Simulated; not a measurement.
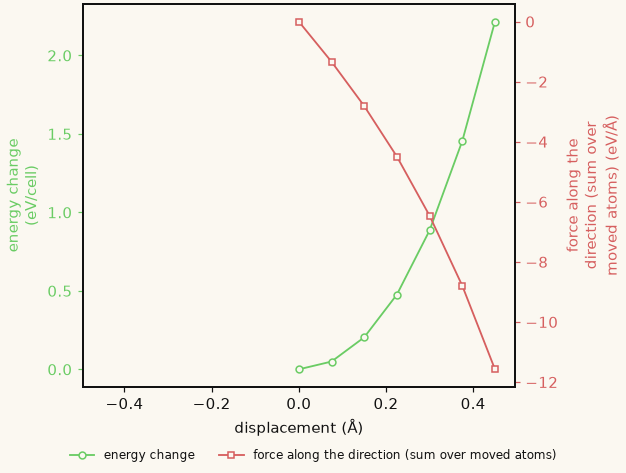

The plot gives the computed energy change and force along the direction (sum over moved atoms) against displacement for Ga₂O₃, space group R-3c (No. 167).

Starting cell:
```yaml
crystal:
  lattice:
    - [2.49230, 1.43893, 4.48067]
    - [-2.49230, 1.43893, 4.48067]
    - [0.00000, -2.87786, 4.48067]
  atoms:
    - { symbol: Ga, position: [0.35540, 0.35540, 0.35540] }
    - { symbol: Ga, position: [0.14460, 0.14460, 0.14460] }
    - { symbol: Ga, position: [0.64460, 0.64460, 0.64460] }
    - { symbol: Ga, position: [0.85540, 0.85540, 0.85540] }
    - { symbol: O, position: [0.55363, 0.94637, 0.25000] }
    - { symbol: O, position: [0.25000, 0.55363, 0.94637] }
    - { symbol: O, position: [0.94637, 0.25000, 0.55363] }
    - { symbol: O, position: [0.44637, 0.05363, 0.75000] }
    - { symbol: O, position: [0.75000, 0.44637, 0.05363] }
    - { symbol: O, position: [0.05363, 0.75000, 0.44637] }
```

How it was computed, with an electronic-structure code: one atom of a crystal moved along a line, all else fixed, by plane-wave density functional theory with PAW datasets, free energies less that of the undisturbed cell; scalar-relativistic. Level: r2SCAN, no spin polarisation.

wave cutoff 500 eV; k mesh 6×6×6; occupations Gaussian; smearing width 0.05 eV; k shift (0, 0, 0) (mesh steps); start relaxed; moved atom 1; direction (0.7071, 0.7071, 0) (Cartesian unit vector).

The points at displacement −0.450 Å, −0.300 Å and −0.150 Å are left out of the plot. What values does the calculation give there?

```json
{"displacement (Å)": "-0.450", "energy change (eV/cell)": "1.74", "force along the direction (sum over moved atoms) (eV/Å)": "8.0"}
{"displacement (Å)": "-0.300", "energy change (eV/cell)": "0.76", "force along the direction (sum over moved atoms) (eV/Å)": "5.1"}
{"displacement (Å)": "-0.150", "energy change (eV/cell)": "0.19", "force along the direction (sum over moved atoms) (eV/Å)": "2.5"}
```

Timing: 10 of the runs behind this (r2SCAN single point; inputs of 10 atoms) needed 8.3 to 58 s of wall time each (median 43 s), on 2 threads of virtual AMD Turin (Zen 5). Launch command: `dft run input.yaml --threads 2 --pin off --max-ram 5120MiB --backend cpu --events-out ev --progress --plain --runs-dir out`. The hosts were shared, so the times are rough. The program was a development build.
